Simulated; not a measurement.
# Cs2SnI6: a trial structure relaxed, part 2 of 3

Aim: relax Cs2SnI6 from this start, structure reported for this formula (Fm-3m, No. 225), and see where it ends.

DFT PBE, scalar-relativistic, plane waves, PAW.

**3. Relaxing cell and atoms**

The COD entry's cell or inner coordinates are ideal or old and differ from later refinements, so a difference from it is no clean test against experiment.

Contents of input.yaml:

```yaml
crystal:
  lattice:
    - [0.0, 5.815, 5.815]
    - [5.815, 0.0, 5.815]
    - [5.815, 5.815, 0.0]
  atoms:
    - { symbol: Cs, position: [0.25, 0.25, 0.25] }
    - { symbol: Cs, position: [0.75, 0.75, 0.75] }
    - { symbol: Sn, position: [0.0, 0.0, 0.0] }
    - { symbol: I, position: [0.755, 0.245, 0.245] }
    - { symbol: I, position: [0.245, 0.755, 0.245] }
    - { symbol: I, position: [0.245, 0.755, 0.755] }
    - { symbol: I, position: [0.755, 0.245, 0.755] }
    - { symbol: I, position: [0.245, 0.245, 0.755] }
    - { symbol: I, position: [0.755, 0.755, 0.245] }
basis:
  ecutwfc: 420
kpoints:
  mp_grid: { grid: [6, 6, 6] }
hamiltonian:
  xc: pbe
scf:
  occupations: { method: gaussian, width: 0.01 }
output:
  forces: true
  stress: true
  eigenvalues: true
relax:
  adjacent_minimum: "off"
  f_tol: 0.01
  max_steps: 80
  cell: { stress_tol: 0.05 }
```

The run is started by

```
> dft run input.yaml --threads 1 --pin off --max-ram 2560MiB --backend cpu --events-out ev --progress --plain --runs-dir out
```

Log:

```text
Warning: RAYON_NUM_THREADS=1 ignored (pool sized by the plan → 1); use --threads N
Engine: dft, aarch64-unknown-linux-gnu
Pseudopotentials: kind: paw
Pseudopotential: Cs, paw, valence charge 9, recommended cutoff 420 eV (normal), Cs.paw
Pseudopotential: Sn, paw, valence charge 14, recommended cutoff 420 eV (normal), Sn.paw
Pseudopotential: I, paw, valence charge 17, recommended cutoff 420 eV (normal), I.paw
Functional definition: PBE
  parameter kappa = 0.804
  parameter beta = 0.06672455060314922
  exchange = pbe_x(kappa = kappa, mu = beta*pi^2/3)
  correlation = pbe_c(beta = beta)
Crystal: 9 atoms, lattice volume = 393.259 Å³
Basis set: ecut = 420 eV, 7727 PW (Γ), exchange–correlation on 120×120×120 points (8 copies of the dense FFT grid, shifted against one another)
Bands: 81, of which v1, the nominal top of the filled ones, is band 67 counted from 1 (66 counted from 0)
Symmetry: 48 space group operations
Space group: Fm-3m (ITA 225), of the structure as read, at distance tolerance 7.3e-5 Å
k-points: 16 of 216
Non-local potential: Cs, projectors of the file, l = 0: 3, l = 1: 2, l = 2: 2, l = 3: 2
Non-local potential: Sn, projectors of the file, l = 0: 2, l = 1: 2, l = 2: 2, l = 3: 2
Non-local potential: I, projectors of the file, l = 0: 2, l = 1: 2, l = 2: 2, l = 3: 2
PAW form: soft (Blöchl's): semilocal exchange-correlation on the pseudo side does not see the compensation charge
PAW one-centre angular grid: Cs, 194 points (default); XC on 64 Gauss nodes
PAW one-centre angular grid: Sn, 590 points (default); XC on 64 Gauss nodes
PAW one-centre angular grid: I, 590 points (default); XC on 64 Gauss nodes
Initial density: superposition of atomic densities (neutral atoms: chi_scale 0, normalization atom), corrected by the library's trained network
Initial wavefunctions: pseudopotential atomic-orbital guess
Functional: x = pbe(κ = 0.804, μ = 0.2195149727645171), c = pbe(β = 0.06672455060314922)
SCF iter   1: F=—  HF=-62451.360508 eV  |F-HF|=—  |Δ(HF+E_count)|=         —  Δρ=7.75e-4  dr2=2.61e-3  ethr=1.77e-3  ⟨swp⟩=8.1  Hψ=5865  notcnv=0  defer=31
preconditioner: auto → Resta (q_TF=auto, 2.280 Å⁻¹)  ε∞=3.1  [insulator: Δε(μ)=0.195 eV  Ē_g=10.090 eV  σ=0.010 eV  W_gap=1.00  n_scr=64 (ndim 8)  ℏωp=14.5 eV  f_vac=0.063  D(μ)=0.00/eV (n_scr^D=0)  ε∞_Penn≈3.1]
SCF iter   2: F=—  HF=-62451.360996 eV  |F-HF|=—  |Δ(HF+E_count)|=   4.88e-4  Δρ=4.71e-4  dr2=1.17e-3  ethr=1.95e-6  ⟨swp⟩=3.3  Hψ=3364  notcnv=0  defer=130
SCF iter   3: F=—  HF=-62451.361087 eV  |F-HF|=—  |Δ(HF+E_count)|=   9.09e-5  Δρ=2.57e-4  dr2=2.81e-4  ethr=8.71e-7  ⟨swp⟩=3.0  Hψ=2298  notcnv=0  defer=130
SCF iter   4: F=—  HF=-62451.361378 eV  |F-HF|=—  |Δ(HF+E_count)|=   2.91e-4  Δρ=8.29e-5  dr2=2.93e-5  ethr=2.10e-7  ⟨swp⟩=2.0  Hψ=2332  notcnv=0  defer=130
SCF iter   5: F=—  HF=-62451.361325 eV  |F-HF|=—  |Δ(HF+E_count)|=   5.36e-5  Δρ=3.79e-5  dr2=1.15e-5  ethr=2.19e-8  ⟨swp⟩=2.0  Hψ=2036  notcnv=0  defer=130
SCF iter   6: F=—  HF=-62451.361326 eV  |F-HF|=—  |Δ(HF+E_count)|=   1.76e-6  Δρ=7.50e-6  dr2=3.03e-7  ethr=8.56e-9  ⟨swp⟩=2.8  Hψ=2226  notcnv=0  defer=130
SCF iter   7: F=-62451.361327 eV  HF=-62451.361327 eV  |F-HF|=3.72e-8  |Δ(HF+E_count)|=   4.87e-7  Δρ=3.22e-6  dr2=5.91e-8  ethr=7.46e-11  ⟨swp⟩=15.3  Hψ=7655  notcnv=0
SCF 1 converged in 7 iterations: F = -62451.361327 eV  dr2 = 5.91e-8
relax step   1: F+E_penalty+E_count = -62451.36132674 eV  Δ(F+E_penalty+E_count) = +0.000e0 eV  max|allowed force component| = 3.108e-1 eV/Å  Δτ_max = 0.0000 Å  P = +1.614 GPa  Ω = 393.259 Å³  (7 SCF iters, dr2 threshold 1.00e-7 eV, accepted)
Crystal: 9 atoms, lattice volume = 411.828 Å³
Basis set: ecut = 420 eV, 7991 PW (Γ), exchange–correlation on 120×120×120 points (8 copies of the dense FFT grid, shifted against one another)
Initial density: handed on by an earlier stage of this run
Initial wavefunctions: those handed on with the density
iter 1 solved again at ethr=1.09e-5 eV; its pass at ethr=3.10e-3 eV (dr2=1.46e-2 eV) is discarded
SCF iter   1: F=—  HF=-62451.491313 eV  |F-HF|=—  |Δ(HF+E_count)|=         —  Δρ=1.12e-3  dr2=1.53e-2  ethr=1.09e-5  ⟨swp⟩=5.5  Hψ=6669  notcnv=0
preconditioner: auto → Resta (q_TF=auto, 2.263 Å⁻¹)  ε∞=3.0  [insulator: Δε(μ)=0.123 eV  Ē_g=9.986 eV  σ=0.010 eV  W_gap=1.00  n_scr=64 (ndim 8)  ℏωp=14.2 eV  f_vac=0.077  D(μ)=0.00/eV (n_scr^D=0)  ε∞_Penn≈3.0]
SCF iter   2: F=—  HF=-62451.487123 eV  |F-HF|=—  |Δ(HF+E_count)|=   4.19e-3  Δρ=5.34e-4  dr2=4.05e-3  ethr=1.09e-5  ⟨swp⟩=4.2  Hψ=2058  notcnv=0
SCF iter   3: F=—  HF=-62451.485642 eV  |F-HF|=—  |Δ(HF+E_count)|=   1.48e-3  Δρ=2.09e-4  dr2=6.86e-4  ethr=3.02e-6  ⟨swp⟩=5.1  Hψ=2200  notcnv=0
SCF iter   4: F=—  HF=-62451.485400 eV  |F-HF|=—  |Δ(HF+E_count)|=   2.42e-4  Δρ=6.62e-5  dr2=2.97e-5  ethr=5.12e-7  ⟨swp⟩=3.8  Hψ=1993  notcnv=0
SCF iter   5: F=—  HF=-62451.485418 eV  |F-HF|=—  |Δ(HF+E_count)|=   1.79e-5  Δρ=1.57e-5  dr2=1.28e-6  ethr=2.22e-8  ⟨swp⟩=2.2  Hψ=1834  notcnv=0
SCF iter   6: F=-62451.485420 eV  HF=-62451.485420 eV  |F-HF|=2.00e-7  |Δ(HF+E_count)|=   1.94e-6  Δρ=5.18e-6  dr2=1.37e-7  ethr=6.72e-10  ⟨swp⟩=9.7  Hψ=6420  notcnv=0
SCF 2 converged in 6 iterations: F = -62451.485420 eV  dr2 = 1.37e-7
relax step   2: F+E_penalty+E_count = -62451.48541987 eV  Δ(F+E_penalty+E_count) = -1.241e-1 eV  max|allowed force component| = 4.063e-2 eV/Å  Δτ_max = 0.0019 Å  P = +0.572 GPa  Ω = 411.828 Å³  energy of the carried Pulay correction = -1.787e-3 eV  (6 SCF iters, dr2 threshold 9.00e-7 eV, accepted)
Crystal: 9 atoms, lattice volume = 433.181 Å³
Basis set: ecut = 420 eV, 8393 PW (Γ), exchange–correlation on 120×120×120 points (8 copies of the dense FFT grid, shifted against one another)
iter 1 solved again at ethr=2.32e-5 eV; its pass at ethr=3.10e-3 eV (dr2=3.10e-2 eV) is discarded
SCF iter   1: F=—  HF=-62451.530070 eV  |F-HF|=—  |Δ(HF+E_count)|=         —  Δρ=1.93e-3  dr2=3.45e-2  ethr=2.32e-5  ⟨swp⟩=4.3  Hψ=6836  notcnv=0  defer=1
preconditioner: auto → Resta (q_TF=auto, 2.244 Å⁻¹)  ε∞=2.9  [insulator: Δε(μ)=0.255 eV  Ē_g=9.924 eV  σ=0.010 eV  W_gap=1.00  n_scr=64 (ndim 8)  ℏωp=13.8 eV  f_vac=0.105  D(μ)=0.00/eV (n_scr^D=0)  ε∞_Penn≈2.9]
SCF iter   2: F=—  HF=-62451.521436 eV  |F-HF|=—  |Δ(HF+E_count)|=   8.63e-3  Δρ=9.92e-4  dr2=7.06e-3  ethr=2.32e-5  ⟨swp⟩=4.1  Hψ=2117  notcnv=0
SCF iter   3: F=—  HF=-62451.519190 eV  |F-HF|=—  |Δ(HF+E_count)|=   2.25e-3  Δρ=3.11e-4  dr2=1.48e-3  ethr=5.27e-6  ⟨swp⟩=4.9  Hψ=2296  notcnv=0  defer=2
SCF iter   4: F=—  HF=-62451.518728 eV  |F-HF|=—  |Δ(HF+E_count)|=   4.63e-4  Δρ=9.71e-5  dr2=7.13e-5  ethr=1.11e-6  ⟨swp⟩=4.0  Hψ=2124  notcnv=0  defer=2
SCF iter   5: F=—  HF=-62451.518710 eV  |F-HF|=—  |Δ(HF+E_count)|=   1.80e-5  Δρ=2.41e-5  dr2=3.78e-6  ethr=5.32e-8  ⟨swp⟩=2.0  Hψ=1792  notcnv=0  defer=2
SCF iter   6: F=-62451.518716 eV  HF=-62451.518715 eV  |F-HF|=8.04e-7  |Δ(HF+E_count)|=   5.87e-6  Δρ=8.23e-6  dr2=3.44e-7  ethr=6.10e-10  ⟨swp⟩=10.4  Hψ=7056  notcnv=0
SCF 3 converged in 6 iterations: F = -62451.518716 eV  dr2 = 3.44e-7
relax step   3: F+E_penalty+E_count = -62451.51871630 eV  Δ(F+E_penalty+E_count) = -3.330e-2 eV  max|allowed force component| = 3.128e-2 eV/Å  Δτ_max = 0.0386 Å  P = +0.114 GPa  Ω = 433.181 Å³  energy of the carried Pulay correction = -3.742e-3 eV  (6 SCF iters, dr2 threshold 8.18e-7 eV, accepted)
[... 11 lines left out ...]
relax step   4: F+E_penalty+E_count = -62451.51951538 eV  Δ(F+E_penalty+E_count) = -7.991e-4 eV  max|allowed force component| = 1.093e-3 eV/Å  Δτ_max = 0.0002 Å  P = +0.006 GPa  Ω = 436.079 Å³  energy of the carried Pulay correction = -4.000e-3 eV  (6 SCF iters, dr2 threshold 6.12e-8 eV, accepted)
Initial wavefunctions: pseudopotential atomic-orbital guess (no wavefunctions were taken with the density)
iter 1 solved again at ethr=5.14e-7 eV; its pass at ethr=3.10e-3 eV (dr2=6.89e-4 eV) is discarded
SCF iter   1: F=—  HF=-62451.372316 eV  |F-HF|=—  |Δ(HF+E_count)|=         —  Δρ=9.85e-4  dr2=1.69e-4  ethr=5.14e-7  ⟨swp⟩=6.5  Hψ=9541  notcnv=0  defer=2
preconditioner: auto → Resta (q_TF=auto, 2.241 Å⁻¹)  ε∞=2.9  [insulator: Δε(μ)=0.249 eV  Ē_g=9.896 eV  σ=0.010 eV  W_gap=1.00  n_scr=64 (ndim 8)  ℏωp=13.8 eV  f_vac=0.109  D(μ)=0.00/eV (n_scr^D=0)  ε∞_Penn≈2.9]
SCF iter   2: F=—  HF=-62451.479616 eV  |F-HF|=—  |Δ(HF+E_count)|=   1.07e-1  Δρ=4.94e-4  dr2=2.47e-5  ethr=1.26e-7  ⟨swp⟩=2.8  Hψ=2122  notcnv=0
SCF iter   3: F=—  HF=-62451.518734 eV  |F-HF|=—  |Δ(HF+E_count)|=   3.91e-2  Δρ=1.49e-4  dr2=8.19e-6  ethr=1.84e-8  ⟨swp⟩=3.0  Hψ=2146  notcnv=0
SCF iter   4: F=—  HF=-62451.522661 eV  |F-HF|=—  |Δ(HF+E_count)|=   3.93e-3  Δρ=3.92e-5  dr2=2.17e-6  ethr=6.11e-9  ⟨swp⟩=2.0  Hψ=1920  notcnv=0
SCF iter   5: F=—  HF=-62451.522911 eV  |F-HF|=—  |Δ(HF+E_count)|=   2.49e-4  Δρ=6.61e-6  dr2=1.35e-7  ethr=1.62e-9  ⟨swp⟩=2.1  Hψ=2074  notcnv=0
SCF iter   6: F=—  HF=-62451.522917 eV  |F-HF|=—  |Δ(HF+E_count)|=   6.16e-6  Δρ=1.51e-6  dr2=2.28e-8  ethr=1.01e-10  ⟨swp⟩=2.0  Hψ=1777  notcnv=0
SCF iter   7: F=—  HF=-62451.522917 eV  |F-HF|=—  |Δ(HF+E_count)|=   1.17e-7  Δρ=6.62e-7  dr2=5.74e-9  ethr=1.70e-11  ⟨swp⟩=2.4  Hψ=2120  notcnv=0
SCF iter   8: F=—  HF=-62451.522917 eV  |F-HF|=—  |Δ(HF+E_count)|=   9.92e-9  Δρ=1.79e-7  dr2=2.16e-10  ethr=4.28e-12  ⟨swp⟩=2.0  Hψ=2002  notcnv=0
SCF iter   9: F=-62451.522917 eV  HF=-62451.522917 eV  |F-HF|=7.28e-12  |Δ(HF+E_count)|=  5.09e-10  Δρ=6.90e-8  dr2=2.42e-11  ethr=1.00e-12  ⟨swp⟩=7.6  Hψ=5312  notcnv=0
SCF 5 converged in 9 iterations: F = -62451.522917 eV  dr2 = 2.42e-11
relax step   5: F+E_penalty+E_count = -62451.52291688 eV  Δ(F+E_penalty+E_count) = -3.402e-3 eV  max|allowed force component| = 1.636e-3 eV/Å  Δτ_max = 0.0000 Å  P = +0.002 GPa  Ω = 436.079 Å³  stress off target by 1.90e-3 GPa  SCF on the basis re-selected at this cell (its energy is not comparable with the rows above)  (9 SCF iters)
basis re-selected at this cell: Δ(F+E_penalty+E_count) = -3.402e-3 eV, ΔP = -0.004 GPa vs the last step (what re-selecting the basis moved, of the pressure what is left beyond the Pulay correction that the steps carried, after the strain that the cell walked since its last selection, with what the two solves' SCF thresholds leave and, on support functions, any second-order correction that the steps lacked; it is no measure of the basis error at this ecutwfc). This SCF's stress stands 1.90e-3 GPa from its target on what of the cell is left free (relax.cell.stress_tol is 5.00e-2 GPa) and its largest allowed force component is 1.64e-3 eV/Å (relax.f_tol is 1.00e-2 eV/Å): within both
SCF converged after 9 iterations
Free energy (F): -62451.522917 eV
Harris-Foulkes:  -62451.522917 eV  (|F-HF|=7.28e-12)
Internal energy: -62451.522917 eV  (E = F + TS)
E sigma→0 (E₀):  -62451.522917 eV
Fermi energy:    3.699321 eV
--- Per-component energies (eV) ---
  E_band       = -2711.581625
  E_kinetic    = 1601.047001
  E_local      = -16227.455942  (includes V_loc(G=0)·N_el)
  E_nonlocal   = -516.096838
  E_hartree    = 8224.628453
  E_xc         = -1496.318537
  E_vxc        = -1116.312896  (∫ρ·V_xc dr)
  E_paw        = -43171.125506  (= ΣΔE_a)
  E_vpaw       = -2902.019328  (= ΣTr[D̂ρ^β])
  E_aug_tail   = -0.000088  (compensation charges beyond the density's cutoff)
  E_ewald      = -10866.201460
  E_smearing   = -0.000000  (= −TS)
  E_closure    = -0.000000  (closes the sum)
  Σ components = -62451.522917   (vs F -62451.522917, Δ=0.00e0)
--- Forces (eV/Å), atoms counted from 1 ---
  atom   1  Cs    -0.00000000     0.00000000    -0.00000000
  atom   2  Cs     0.00000000     0.00000000    -0.00000000
  atom   3  Sn    -0.00000000     0.00000000    -0.00000000
  atom   4  I     -0.00163577     0.00000000     0.00000000
  atom   5  I      0.00000000    -0.00163577     0.00000000
  atom   6  I      0.00163577    -0.00000000    -0.00000000
  atom   7  I     -0.00000000     0.00163577    -0.00000000
  atom   8  I      0.00000000     0.00000000    -0.00163577
  atom   9  I     -0.00000000    -0.00000000     0.00163577
  max |Σ_I F_I| component: 7.59e-19 eV/Å
--- Stress (GPa, compression-positive) ---
        0.001902      -0.000000      -0.000000
       -0.000000       0.001902      -0.000000
       -0.000000       0.000000       0.001902
  P = ⅓ Tr σ = 0.0019 GPa (0.019 kbar)
--- Band table (eV; the first three rows and the last of 16) ---
  k-point 0: bands = ["-40.1469", "-40.1464", "-40.1464", "-40.1464", "-40.1464", "-40.1464", "-40.0942", "-40.0942", "-40.0942", "-40.0938", "-40.0938", "-40.0938", "-40.0937", "-40.0937", "-40.0937", "-40.0933", "-40.0933", "-40.0933", "-39.9435", "-39.9434", "-39.9434", "-39.9434", "-39.9433", "-39.9433", "-39.9427", "-39.9427", "-39.9426", "-39.9426", "-39.9426", "-39.9423", "-17.7793", "-17.7793", "-17.7391", "-17.7391", "-17.7391", "-16.9077", "-16.9056", "-8.3295", "-7.6673", "-7.6673", "-7.6673", "-7.3852", "-7.3852", "-3.7556", "-3.7556", "-3.7556", "-3.7233", "-3.7233", "-3.7233", "-2.9977", "0.6206", "0.6206", "0.6206", "1.7955", "1.7955", "1.7955", "2.8603", "2.8603", "2.8603", "2.9714", "2.9714", "3.1327", "3.1327", "3.1327", "3.5729", "3.5729", "3.5729", "3.8253", "7.5975", "7.5975", "7.5975", "7.6095", "8.3120", "8.3120", "8.3454", "8.8666", "8.8666", "8.8666", "9.4832", "9.4832", "9.4832"]
  k-point 1: bands = ["-40.1468", "-40.1465", "-40.1464", "-40.1464", "-40.1464", "-40.1464", "-40.0942", "-40.0942", "-40.0942", "-40.0938", "-40.0938", "-40.0938", "-40.0937", "-40.0937", "-40.0936", "-40.0933", "-40.0933", "-40.0933", "-39.9435", "-39.9434", "-39.9434", "-39.9434", "-39.9433", "-39.9433", "-39.9427", "-39.9427", "-39.9426", "-39.9426", "-39.9426", "-39.9423", "-17.7793", "-17.7793", "-17.7391", "-17.7391", "-17.7391", "-16.9075", "-16.9058", "-8.3140", "-7.6946", "-7.6579", "-7.6579", "-7.3977", "-7.3977", "-3.7504", "-3.7504", "-3.7422", "-3.7220", "-3.7220", "-3.7172", "-2.9603", "0.5584", "0.6856", "0.6856", "1.7855", "1.8345", "1.8345", "2.7769", "2.7769", "2.8499", "2.8499", "2.8705", "2.8979", "3.1460", "3.1460", "3.4878", "3.4878", "3.5216", "4.0720", "7.4981", "7.8196", "7.8196", "7.8435", "8.4663", "8.4663", "8.5033", "9.0225", "9.0454", "9.0454", "9.4607", "9.5548", "9.5548"]
  k-point 2: bands = ["-40.1468", "-40.1465", "-40.1464", "-40.1464", "-40.1464", "-40.1464", "-40.0942", "-40.0942", "-40.0942", "-40.0939", "-40.0938", "-40.0938", "-40.0937", "-40.0937", "-40.0936", "-40.0933", "-40.0933", "-40.0933", "-39.9435", "-39.9434", "-39.9434", "-39.9434", "-39.9433", "-39.9433", "-39.9427", "-39.9427", "-39.9426", "-39.9426", "-39.9425", "-39.9423", "-17.7793", "-17.7793", "-17.7391", "-17.7391", "-17.7391", "-16.9071", "-16.9061", "-8.2787", "-7.7530", "-7.6356", "-7.6356", "-7.4257", "-7.4257", "-3.7381", "-3.7381", "-3.7212", "-3.7212", "-3.7164", "-3.7046", "-2.8828", "0.4389", "0.8400", "0.8400", "1.7878", "1.9351", "1.9351", "2.4792", "2.5471", "2.5471", "2.6260", "2.6260", "2.9992", "3.1502", "3.1502", "3.3662", "3.3662", "3.3934", "4.4380", "7.2660", "8.2662", "8.2662", "8.3597", "8.7458", "8.7885", "8.7885", "9.4470", "9.4845", "9.4845", "9.6756", "9.6756", "9.7200"]
  k-point 15: bands = ["-40.1468", "-40.1465", "-40.1464", "-40.1464", "-40.1464", "-40.1464", "-40.0942", "-40.0941", "-40.0940", "-40.0938", "-40.0938", "-40.0938", "-40.0937", "-40.0937", "-40.0937", "-40.0935", "-40.0934", "-40.0933", "-39.9435", "-39.9434", "-39.9434", "-39.9434", "-39.9433", "-39.9433", "-39.9427", "-39.9427", "-39.9426", "-39.9426", "-39.9426", "-39.9424", "-17.7794", "-17.7793", "-17.7391", "-17.7391", "-17.7391", "-16.9067", "-16.9064", "-8.2363", "-7.7063", "-7.6793", "-7.6781", "-7.4898", "-7.4050", "-3.7168", "-3.7163", "-3.7139", "-3.7100", "-3.7053", "-3.7031", "-2.7890", "0.6986", "0.7590", "0.8360", "1.6722", "1.9539", "2.1610", "2.2887", "2.4586", "2.5266", "2.5662", "2.6514", "2.8153", "2.8641", "2.9291", "2.9942", "3.0892", "3.4183", "4.8640", "7.9952", "8.1181", "8.2249", "9.4326", "9.5006", "9.6159", "9.6343", "9.6575", "9.7517", "9.7642", "10.2156", "10.3853", "10.5757"]
--- Relaxed structure (4 steps of the walk, 4 accepted, 1 SCFs on fresh bases) ---
  F+E_penalty+E_count = -62451.52291688 eV   max|allowed force component| = 1.636e-3 eV/Å   (the final SCF, on the basis selected at the relaxed cell)
  cell:  # Å, volume = 436.0787 Å³
    - [-5.859677837829927e-34, 6.0188237552389054, 6.0188237552389054]
    - [6.0188237552389054, -6.369215041119487e-34, 6.0188237552389054]
    - [6.0188237552389054, 6.0188237552389054, -1.3757504488818092e-33]
  atoms:
    - { symbol: Cs, position: [0.24999999999999997, 0.24999999999999997, 0.24999999999999997] }
    - { symbol: Cs, position: [0.7499999999999999, 0.7499999999999999, 0.7499999999999999] }
    - { symbol: Sn, position: [4.1433158402043647e-20, 2.0716579201022488e-19, 7.043636928347622e-20] }
    - { symbol: I, position: [0.7581802852284619, 0.24181971477153807, 0.24181971477153807] }
    - { symbol: I, position: [0.24181971477153807, 0.7581802852284619, 0.24181971477153807] }
    - { symbol: I, position: [0.24181971477153807, 0.7581802852284619, 0.758180285228462] }
    - { symbol: I, position: [0.7581802852284619, 0.24181971477153807, 0.758180285228462] }
    - { symbol: I, position: [0.24181971477153805, 0.24181971477153805, 0.7581802852284619] }
    - { symbol: I, position: [0.7581802852284619, 0.7581802852284619, 0.24181971477153807] }
```

Run time: 2.9 min. Hardware: 1 thread of Arm Neoverse V2, shared host; peak memory 0.9 GiB.

The steps of the relaxation:

| step | energy from step 1 (eV/cell) | largest force component (eV/Å) | pressure (GPa) | volume (Å³) |
| --- | --- | --- | --- | --- |
| 1 | 0.0000 | 0.3108 | 1.61 | 393.26 |
| 2 | -0.1241 | 0.0406 | 0.57 | 411.83 |
| 3 | -0.1574 | 0.0313 | 0.11 | 433.18 |
| 4 | -0.1582 | 0.0011 | 0.01 | 436.08 |
| 5 | -0.1616 | 0.0016 | 0.00 | 436.08 |

Step 1 is the start. Step 5 repeats the geometry before it on a plane-wave basis chosen anew for that cell, so its energy need not be comparable with the rows above.

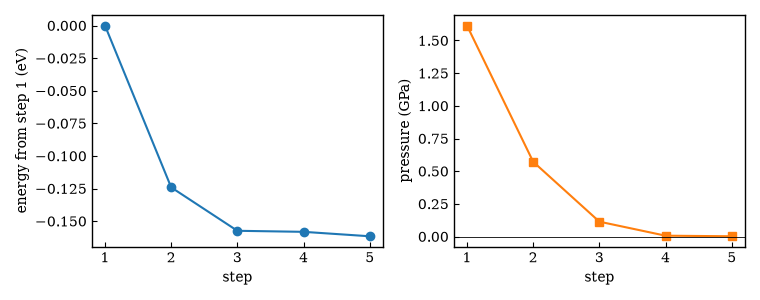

Energy and pressure along the relaxation.

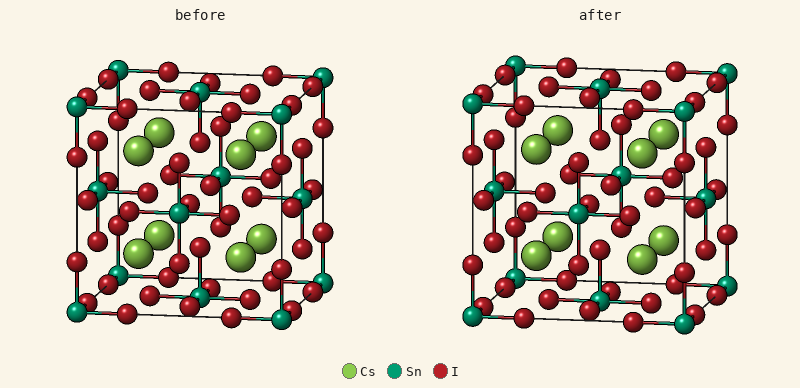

Before and after, at one scale.

Lengths and angles in the start's conventional setting:

|  | before | after | change |
| --- | --- | --- | --- |
| a (Å) | 11.630 | 12.038 | +3.5 % |
| b (Å) | 11.630 | 12.038 | +3.5 % |
| c (Å) | 11.630 | 12.038 | +3.5 % |
| volume (Å³/atom) | 43.70 | 48.45 | +10.9 % |
| shortest distance (Å) | 2.849 | 2.911 | +2.2 % |
| space group (0.01 Å) | Fm-3m | Fm-3m | same |

The run keeps the 48 symmetry operations of the start, so it could not have lowered the symmetry.

[end of part 2 of 3]
